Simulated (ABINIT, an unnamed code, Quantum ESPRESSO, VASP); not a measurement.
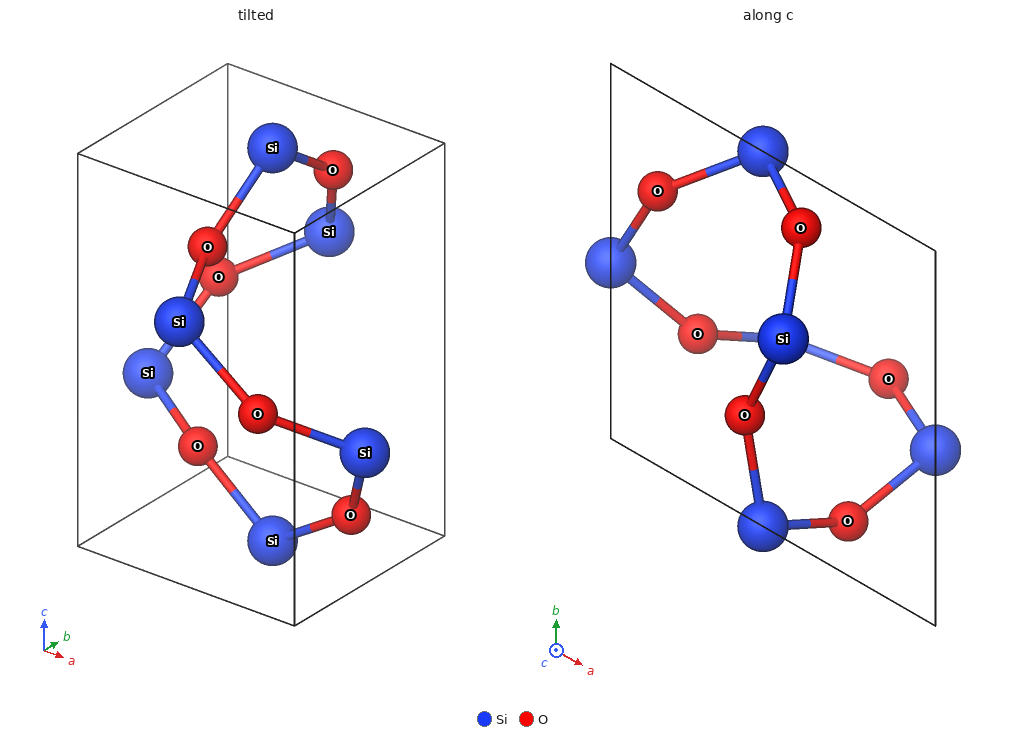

SiO₂, space group P3₂21 (No. 154), a = 4.917 Å, b = 4.917 Å, c = 5.432 Å, α = 90.00°, β = 90.00°, γ = 120.00°. We look at a ball-and-stick model of the crystal slightly off an axis and along the c axis. The wireframe shows the conventional unit cell. The cell is a structure listed in the Materials Project. It needn't be the stable form of this composition.

One fixed geometry in four programs or potential sets. Alike in all runs: functional PBE; k mesh 6 × 6 × 5 on the run's cell of 9 atoms; occupations fermi-dirac, width 0.05 eV; no spin polarisation; no spin-orbit coupling.

| program | gap (eV) | pressure (GPa) |
| --- | --- | --- |
| ABINIT (JTH PAW PBE v2.0) | 5.93 | 3.6 |
| unnamed-code LAPW (all-electron) | 5.96 | 5.5 |
| Quantum ESPRESSO (SSSP 1.3 efficiency) | 5.95 | 6.0 |
| VASP (PBE potentials, release 64 Si, O) | ? | ? |

**What does VASP (PBE potentials, release 64 Si, O) give?**

A gap of 5.95 eV and a pressure of 5.7 GPa. The other rows span 5.93 to 5.96 eV and 3.6 to 6.0 GPa.

Gaps are the least found on the k-mesh; a mesh with odd divisions misses some points on the zone boundary, so where the band edges lie there the true gap is smaller. Plane-wave pressures hold the error of each finite cutoff.

How long it took:

- ABINIT: on 1 thread of an Intel Xeon Platinum 8488C (Sapphire Rapids), started by `abinit run.abi > log 2>&1`.
- unnamed code: 36 s of wall time on 8 threads of an AMD EPYC 7R43 (Zen 3), started by `dft run input.yaml --threads 8 --pin off --max-ram 24576MiB --backend cpu --events-out ev --progress --plain --runs-dir out`.
- Quantum ESPRESSO: on 1 thread of an Arm Neoverse V1, started by `OMP_NUM_THREADS=1 pw.x -in pw.in > pw.out`.
- VASP: on 1 core of an Intel Xeon Platinum 8375C (Ice Lake), started by `mpirun -np 1 vasp_std > vasp.out`.

Time is that of a single run on a shared host, so it is rough. A time includes anything else that the run computed. The unnamed code was a development build. The version of Quantum ESPRESSO was 7.5.
